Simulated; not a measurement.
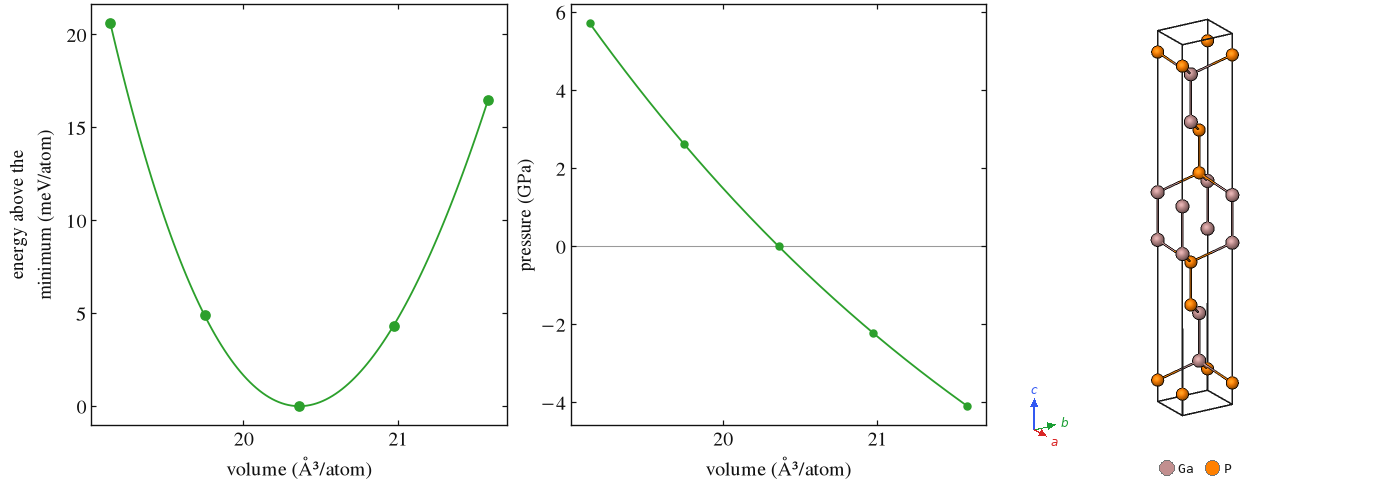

The plot gives the computed energy above the minimum and pressure against volume for GaP, space group R-3m (No. 166). The conventional cell is drawn beside the plot.

Cell as given: a = 6.748 Å, b = 6.748 Å, c = 6.748 Å, α = 33.08°, β = 33.08°, γ = 33.08°; 4 atoms.

Calculation: third-order Birch-Murnaghan fit to density functional energies at scaled volumes of the given relaxed cell, shape and atoms relaxed at each volume (as far as symmetry leaves them free); energies count from the fitted minimum; plane waves with PAW datasets, Γ-centred k mesh. Level: r2SCAN, no spin polarisation.

- wave cutoff: 500 eV
- k mesh: 9×9×9
- occupations: Gaussian
- smearing width: 0.02 eV

Q: Give the fitted equation-of-state parameters.

A: A third-order Birch–Murnaghan fit gives V0 = 20.36 Å³/atom, B0 = 80.3 GPa and B′ = 4.5.

Q: What does the pressure do across the range?

A: It falls from 5.72 GPa at volume 19.139 Å³/atom to −4.10 GPa at 21.583 Å³/atom, and changes sign near 20.36 Å³/atom.

Limits of the calculation: odd k mesh can miss points on the zone edge.

The computed values:

```json
{"volume (Å³/atom)": "19.139", "energy above the minimum (meV/atom)": "20.6", "pressure (GPa)": "5.72"}
{"volume (Å³/atom)": "19.750", "energy above the minimum (meV/atom)": "4.9", "pressure (GPa)": "2.62"}
{"volume (Å³/atom)": "20.361", "energy above the minimum (meV/atom)": "0.0", "pressure (GPa)": "0.00"}
{"volume (Å³/atom)": "20.972", "energy above the minimum (meV/atom)": "4.3", "pressure (GPa)": "-2.22"}
{"volume (Å³/atom)": "21.583", "energy above the minimum (meV/atom)": "16.5", "pressure (GPa)": "-4.10"}
```

Wall time of the runs with 4 atoms in the input, where recorded: r2SCAN cell relaxation, 83 s; r2SCAN fixed-volume relaxation (4 runs), 66 s to 1.9 min each. They ran on one thread (processor not recorded). This isn't a like-for-like benchmark. The program was a development build.
